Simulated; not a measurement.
System: TiAl₃, space group Pm-3m (No. 221).

Structure:
```
CELL_PARAMETERS angstrom
0.00000 -3.94834 0.00000
0.00000 0.00000 -3.94834
11.84503 0.00000 0.00000
ATOMIC_POSITIONS crystal
Ti 0.00000 0.00000 0.08333
Ti 0.00000 0.00000 0.41667
Ti 0.00000 0.00000 0.75000
Al 0.50000 0.00000 0.91667
Al 0.50000 0.00000 0.25000
Al 0.50000 0.00000 0.58333
Al 0.00000 0.50000 0.91667
Al 0.00000 0.50000 0.25000
Al 0.00000 0.50000 0.58333
Al 0.50000 0.50000 0.75000
Al 0.50000 0.50000 0.08333
Al 0.50000 0.50000 0.41667
```

Method: rigid slide of a crystal across a plane by tilting cell vector c, one fault a cell, unrelaxed, by plane-wave density functional theory with PAW datasets, free energies less that of the undisturbed cell; scalar-relativistic. Level: PBEsol, no spin polarisation.

- wave cutoff: 420 eV
- k mesh: 12×12×4
- occupations: Gaussian
- smearing width: 0.15 eV
- k shift: (0, 0, 0) (mesh steps)
- start: relaxed
- height of the cut: 0 (fraction of cell vector c)
- slip vector: (1, 0) (multiples of cell vectors a and b)

The points at slip 0.6 and 0.8 follow from computed ones by symmetry.

Describe the result: the fault energy and shear traction against slip. The slip takes the values 0.0, 0.1, 0.2, 0.4, 0.6, 0.8.

The highest fault energy among the points, a lower bound to the barrier to rigid slip along this vector, is 5150 mJ/m² at slip 0.4; no local minimum, hence no metastable fault, shows among the points. The shear traction goes from 0.00 GPa at slip 0.0 to −37.46 GPa at 0.8, not monotonically, with a high of 40.19 GPa at 0.4 and a low of −40.19 GPa at 0.6.

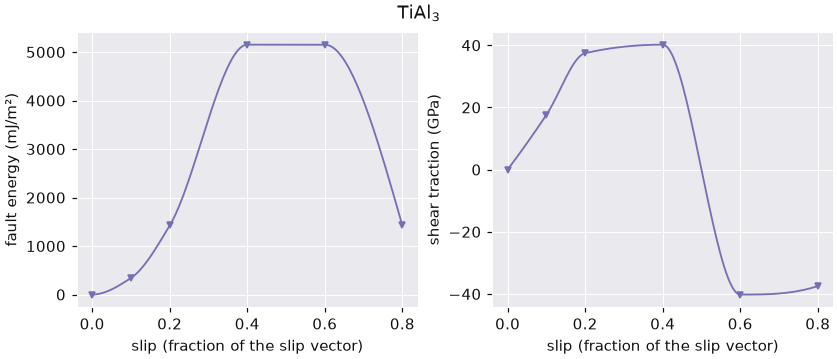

Cost: 4 of the runs behind this (PBEsol single point; inputs of 12 atoms) took 29 to 73 s of wall time each, on 2 threads of Arm Neoverse V2. Launch command: `dft run input.yaml --threads 2 --pin off --max-ram 5120MiB --backend cpu --events-out ev --progress --plain --runs-dir out`. The hosts were shared with other jobs. The program was a development build.
